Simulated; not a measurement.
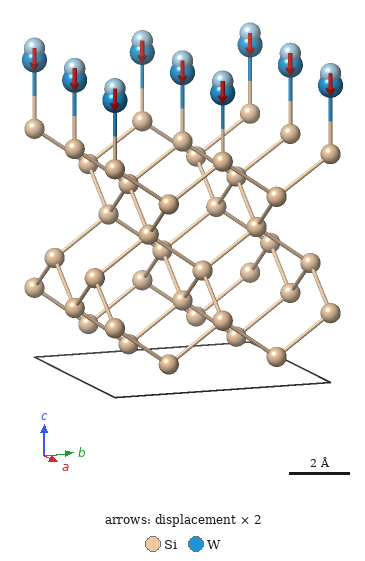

A constrained relaxation of a slab of composition Si6W (cut from the Fd-3m phase). The starting structure is drawn faded, the final one solid; red arrows show the displacements, 2 times their true length.

A ball-and-stick model of the 2 × 2 repeat of the cell, outlined in the plane, without the vacuum, seen slightly off an axis.

Case: W put at a top Si site. The slab is the (1 0 0) face of Si with W on it. 3 atoms are held fixed.

These are results of an electronic-structure code, DFT PBEsol, scalar-relativistic, plane waves, PAW, not measurements.

The input:
```yaml
crystal:
  lattice:
    - [3.8417168269, 0.0, 0.0]
    - [0.0, 3.8417168269, 0.0]
    - [0.0, 0.0, 25.7912600493]
  atoms:
    - { symbol: Si, position: [0.0, 0.5, 0.3295690084] }
    - { symbol: Si, position: [0.0, 0.0, 0.3822322752] }
    - { symbol: Si, position: [0.5, 0.0, 0.4348955421] }
    - { symbol: Si, position: [0.5, 0.5, 0.4872505138] }
    - { symbol: Si, position: [0.0, 0.5, 0.5400001627] }
    - { symbol: Si, position: [0.0, 0.0, 0.5916358922] }
    - { symbol: W, position: [0.0, 0.0, 0.6978734313], spin: 4.0 }
basis:
  ecutwfc: 420
kpoints:
  mp_grid: { grid: [8, 8, 1] }
hamiltonian:
  xc: pbesol
scf:
  occupations: { method: gaussian, width: 0.05 }
output:
  forces: true
  eigenvalues: true
  populations: true
  write_density: true
  write_potential: true
  elf: true
  volumetric_format: npy
magnetization:
  spin_polarized: true
relax:
  adjacent_minimum: "off"
  f_tol: 0.03
  max_steps: 70
  constraints: [{ sites: [0, 1, 2] }]
efield:
  axis: 3
  dipole_correction: true
  ramp_width: 0.04
```

Run as
```bash
dft run input.yaml --threads 1 --pin off --max-ram 2560MiB --backend cpu --events-out ev --progress --plain --runs-dir out
```

### Which element moves most?

Tungsten: up to 0.40 Å, against 0.01 Å for silicon.

### What happened in the run?

The largest move is that of W7, 0.40 Å along the normal (−c). By element the largest moves are W 0.40 Å, Si 0.01 Å. The cell stays as it was. Among the contacts that change: Si6–W7 2.740 → 2.337 Å, Si4–Si5 2.354 → 2.361 Å, Si5–Si6 2.337 → 2.332 Å. After 4 accepted moves (5 points after the start) the energy has fallen by 0.575 eV per cell of the calculation. The largest force component left free by the constraints goes from 2.1 to 0.012 eV/Å. 1 step only repeated the SCF at the same geometry. The run took 5.3 min on 1 thread of Arm Neoverse V2 (shared host), peak memory 0.8 GiB.

Limits of the set-up: the periodic images lie only 3.8 Å apart, so the values are limited by the cell's size.
